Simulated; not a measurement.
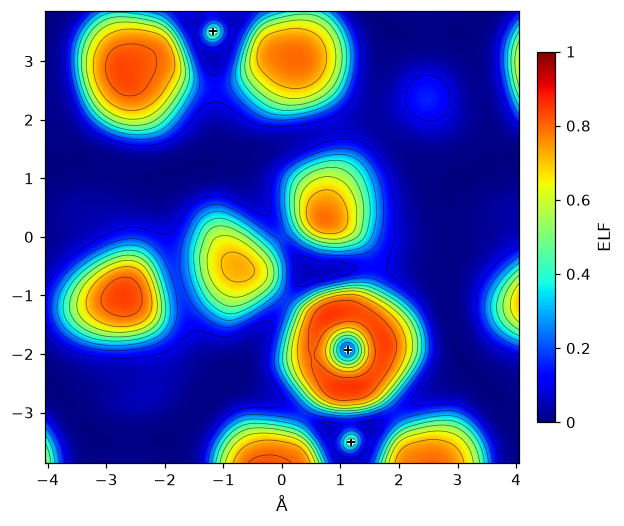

The ELF on a plane through atoms (crosses mark nuclei in the plane).

Level of theory: Kohn-Sham DFT of a periodic cell, PBE, built-in PAW.

Candidates:
A. SnO₂, a = 5.00 Å, b = 5.00 Å, c = 5.00 Å, α = 89.98°, β = 90.02°, γ = 90.02°. Space group Fm-3m; a cell that goes back to a database of computed crystals (as listed there, or changed since), not necessarily the ambient phase; computed pressure about 20 GPa in this cell.
B. SiO₂, a = 4.99 Å, b = 4.99 Å, c = 5.47 Å, α = 90.00°, β = 90.00°, γ = 120.00°. Space group P6₂22; a cell that goes back to a database of computed crystals (as listed there, or changed since), not necessarily the ambient phase; not relaxed (largest force 0.6 eV/Å); computed pressure about 14 GPa in this cell.
C. TaSe₂, a = 3.43 Å, b = 3.43 Å, c = 12.71 Å, α = 90.00°, β = 90.00°, γ = 120.00°. Space group P6₃/mmc; computed pressure about 3 GPa in this cell.

**Which system is this?**

Candidate B: SiO₂ on the (111) plane of the conventional cell, which holds Si and O. Si–O (1.59 Å): the ELF peaks at about 0.85 between the atoms, as expected for a polar covalent bond.

Wall times: PBE single point (2 runs, 6 to 9 atoms), 4.7 to 5.7 s each on 2 to 4 threads; PBE cell relaxation (3 atoms), 54 s on 2 threads. They ran on Arm Neoverse N1 or Arm Neoverse V1. The times give a sense of scale, and aren't a controlled comparison. The hosts were shared with other jobs. The program was a development build.
